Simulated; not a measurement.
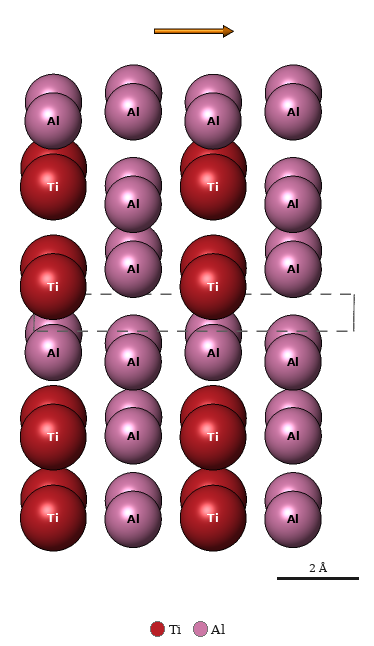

Solid TiAl₂ (Cmmm): the crystal above a cut along the (0 −1 0) plane of the conventional cell (between a plane of Al below and one of Al/Ti above, 1.88 Å apart) is slid rigidly by fractions of an in-plane lattice vector 3.97 Å long (a generalised stacking fault). One cut stands in each cell, which starts 12.1 Å high; nothing is relaxed, and the dashed outline marks the cut, the arrow on top the direction of slip. The picture shows the perfect crystal around the cut (dashed). A spheres-only model of the layers on both sides of the cut, seen from the side, nearly along the cut plane.

Theory: DFT PBEsol, scalar-relativistic, plane waves, PAW. Settings: plane-wave cutoff 420 eV; k-point mesh 12 × 12 × 4; occupations gaussian; smearing width 0.15 eV; no spin polarisation. Energies (free energies at the smearing named) are counted from the relaxed crystal.

```xyz
12
Lattice="-3.9007 0.0000 0.0000 0.0000 0.0000 -3.9724 0.0000 -12.0526 0.0000" Properties=species:S:1:pos:R:3 pbc="T T T"
Ti    0.0000   -7.9091    0.0000
Ti   -1.9503   -1.8828    0.0000
Ti    0.0000   -4.1434    0.0000
Ti   -1.9503  -10.1697    0.0000
Al    0.0000    0.0000    0.0000
Al   -1.9503   -6.0263    0.0000
Al    0.0000   -9.9686   -1.9862
Al   -1.9503   -3.9423   -1.9862
Al    0.0000   -2.0839   -1.9862
Al   -1.9503   -8.1102   -1.9862
Al    0.0000   -6.0263   -1.9862
Al   -1.9503    0.0000   -1.9862
```

What energies does the calculation give (the slip: 0.00, 0.10, 0.20, 0.40, 0.60, 0.80, 1.00)?

| slip (fraction of the lattice vector) | γ (mJ/m²) |
| --- | --- |
| 0.00 | 0 |
| 0.10 | 413 |
| 0.20 | 1713 |
| 0.40 | 5689 |
| 0.60 | 5689 |
| 0.80 | 1713 |
| 1.00 | 0 |

Points that are alike by symmetry were computed once.

The curve starts and ends at zero, since a full lattice vector restores the crystal. Its highest computed point is 5689 mJ/m² at slip 0.40 and 0.60. The points are too sparse to place its extrema closely. Relaxation across the fault would lower the values.

The computed profile (hollow markers are points alike by symmetry):

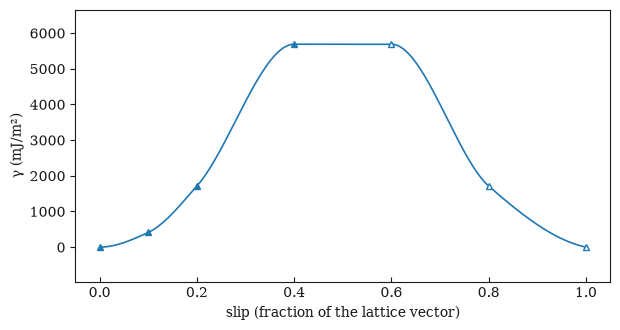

Time and hardware: 4 of the runs behind this (PBEsol single point; inputs of 12 atoms) took 44 to 71 s of wall time each, on 2 threads of Arm Neoverse V2. Launch command: `dft run input.yaml --threads 2 --pin off --max-ram 5120MiB --backend cpu --events-out ev --progress --plain --runs-dir out`. The hosts were shared, and the program was a development build.
